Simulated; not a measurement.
ZnO: single-point calculation (part 1 of 3)

System: ZnO (slab, 8 atoms in the cell).
Method: DFT, PBEsol, plane waves, PAW, spin-polarised.

The structure derives from an entry of the Crystallography Open Database. Figures and captions count atoms from 1; the log counts them from 0 in places.

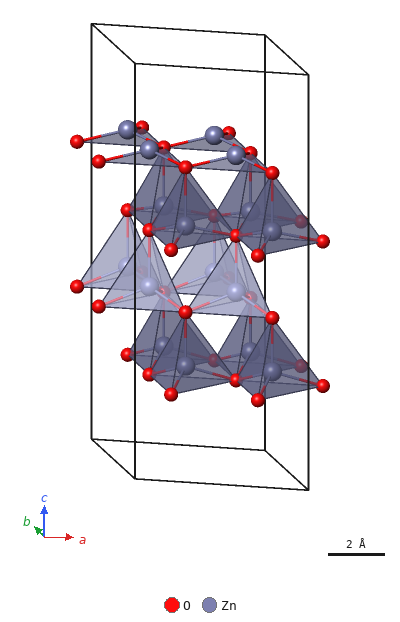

The structure (polyhedral view of the 2 × 2 repeat of the cell, with the vacuum cut short, seen slightly off an axis; polyhedra are completed across the faces of the cell).

Summary:

```json
{"quantity": "outcome", "value": "converged"}
{"quantity": "electrons treated", "value": "72"}
{"quantity": "free energy", "value": "−15366.4030 eV"}
{"quantity": "Fermi energy", "value": "0.174 eV"}
{"quantity": "gap on the k-point mesh", "value": "none (metallic)"}
{"quantity": "net moment of the cell", "value": "0.10 μB"}
{"quantity": "integrated absolute moment", "value": "0.11 μB"}
{"quantity": "largest force (length of the vector)", "value": "2.013 eV/Å"}
{"quantity": "hardware", "value": "2 threads of Arm Neoverse V1, 24 GiB of memory available, shared host"}
{"quantity": "wall time", "value": "38 s (CPU time 74 s)"}
{"quantity": "peak memory", "value": "0.6 GiB"}
```

Notes:

Settings noted for this run: magnetization set to {"spin_polarized": true}.

Input:
```yaml
crystal:
  lattice:
    - [3.2300235105, 0.0, 0.0]
    - [-1.6150117552, 2.7972824149, 0.0]
    - [0.0, 0.0, 25.4527337104]
  atoms:
    - { symbol: O, position: [0.3333333333, 0.6666666667, 0.3339523407], spin: 4.0 }
    - { symbol: Zn, position: [0.6666666667, 0.3333333333, 0.3587546982], spin: 2.0 }
    - { symbol: O, position: [0.6666666667, 0.3333333333, 0.4363833277], spin: -0.5 }
    - { symbol: Zn, position: [0.3333333333, 0.6666666667, 0.4611856852], spin: -4.0 }
    - { symbol: O, position: [0.3333333333, 0.6666666667, 0.5426577541], spin: 0.5 }
    - { symbol: Zn, position: [0.6666666667, 0.3333333333, 0.5611316945], spin: -0.5 }
    - { symbol: O, position: [0.6666666667, 0.3333333333, 0.6456591196], spin: 0.5 }
    - { symbol: Zn, position: [0.3333333333, 0.6666666667, 0.6587853307], spin: -1.0 }
basis:
  ecutwfc: 420
kpoints:
  mp_grid: { grid: [9, 9, 1] }
hamiltonian:
  xc: pbesol
scf:
  occupations: { method: gaussian, width: 0.05 }
output:
  forces: true
  eigenvalues: true
efield:
  axis: 3
  dipole_correction: true
  ramp_width: 0.04
magnetization:
  spin_polarized: true
```

Run as:
```bash
dft run input.yaml --threads 2 --pin off --max-ram 5120MiB --backend cpu --events-out ev --progress --plain --runs-dir out
```

Log:
```
Engine: dft, aarch64-unknown-linux-gnu
Pseudopotentials: kind: paw
Pseudopotential: O, paw, valence charge 6, recommended cutoff 420 eV (normal), O.paw
Pseudopotential: Zn, paw, valence charge 12, recommended cutoff 420 eV (normal), Zn.paw
Functional definition: PBEsol
  exchange = pbesol_x
  correlation = pbesol_c
Crystal: 8 atoms, lattice volume = 229.973 Å³
Basis set: ecut = 420 eV, 4609 PW (Γ), exchange–correlation on 48×48×360 points (8 copies of the dense FFT grid, shifted against one another)
Bands: 51, of which v1, the nominal top of the filled ones, is band 36 counted from 1 (35 counted from 0)
Symmetry: 6 space group operations
k-points: 12 of 81 (time reversal used)
Non-local potential: O, projectors of the file, l = 0: 2, l = 1: 2, l = 2: 1
Non-local potential: Zn, projectors of the file, l = 0: 2, l = 1: 2, l = 2: 3, l = 3: 1
PAW form: soft (Blöchl's): semilocal exchange-correlation on the pseudo side does not see the compensation charge
PAW frozen core: O, regenerated for the run's functional, and the local potential with it (the file was generated under x = pbe(κ = 0.804, μ = 0.2195149727645171), c = pbe(β = 0.06672455060314922))
PAW frozen core: Zn, regenerated for the run's functional, and the local potential with it (the file was generated under x = pbe(κ = 0.804, μ = 0.2195149727645171), c = pbe(β = 0.06672455060314922))
PAW one-centre angular grid: O, 110 points (default); XC on 64 Gauss nodes
PAW one-centre angular grid: Zn, 590 points (default); XC on 64 Gauss nodes
Initial density: superposition of atomic densities (neutral atoms: chi_scale 0, normalization atom)
Starting moments: Σ|m| = 13 μB on 8 of 8 sites
Initial wavefunctions: pseudopotential atomic-orbital guess
Functional: x = pbesol(κ = 0.804, μ = 0.12345679012345678), c = pbesol(β = 0.046)
```
